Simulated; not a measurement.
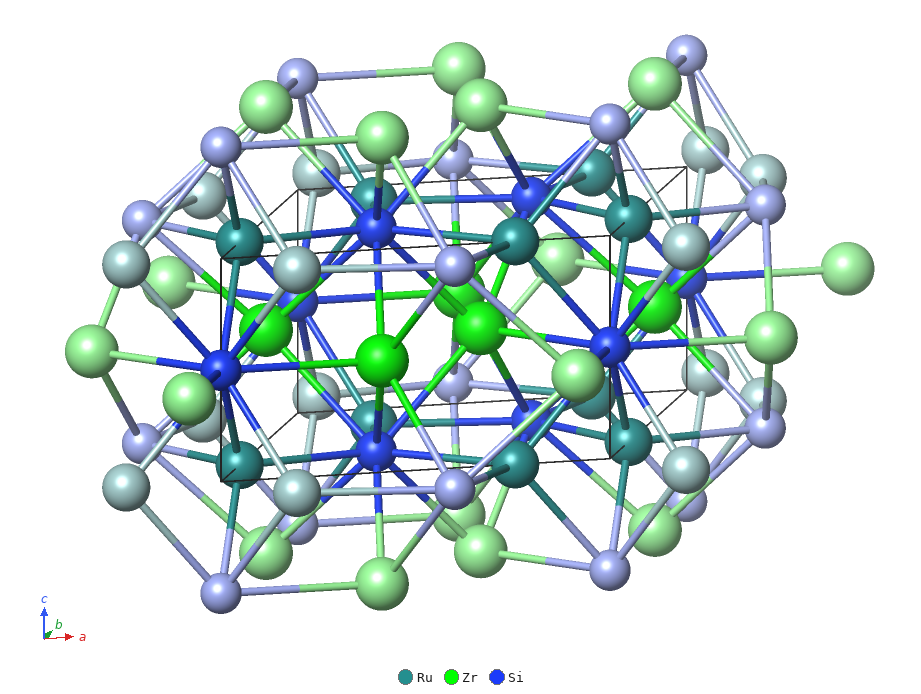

Structure drawing (ball-and-stick), viewed slightly off an axis. The edges of the simulation cell are marked. Neighbours across the faces are drawn wherever a bond reaches them, in fainter colours.

Computational set-up: DFT, PAW plane waves, r2SCAN, a basis cut at 500 eV, 6×6×9 k-mesh, Fermi-Dirac smearing of 0.1 eV, no spin polarisation.

Question: State the Bader charges by element.

Answer: Zr +1.65 e; Si -1.10 to +0.04 e; Ru -0.93 e.

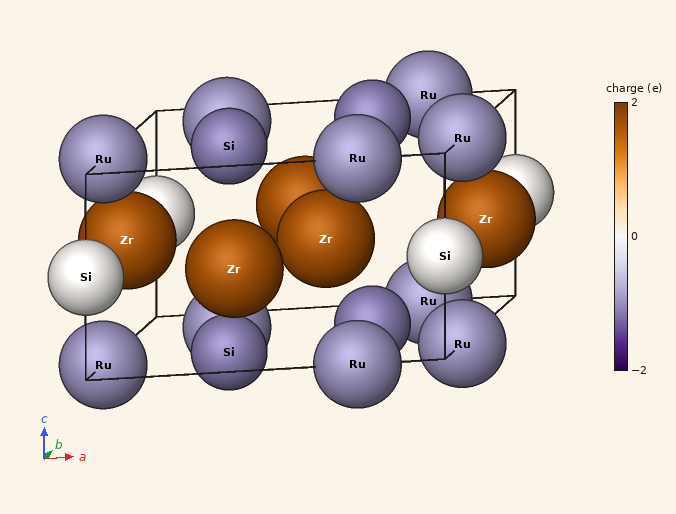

The atoms coloured by those charges.

The cell started as a structure as deposited in the Crystallography Open Database, scaled to 102.5 % of the listed volume. The atoms were relaxed in a fixed cell with DFT, PAW plane waves, r2SCAN.

Time and hardware: the run behind this (9 atoms in its input) took 78 s (wall time) on 2 threads of AMD EPYC 9R45 (Zen 5), with a peak memory of 1 GiB. The host was shared, so the time is rough. The program was a development build.
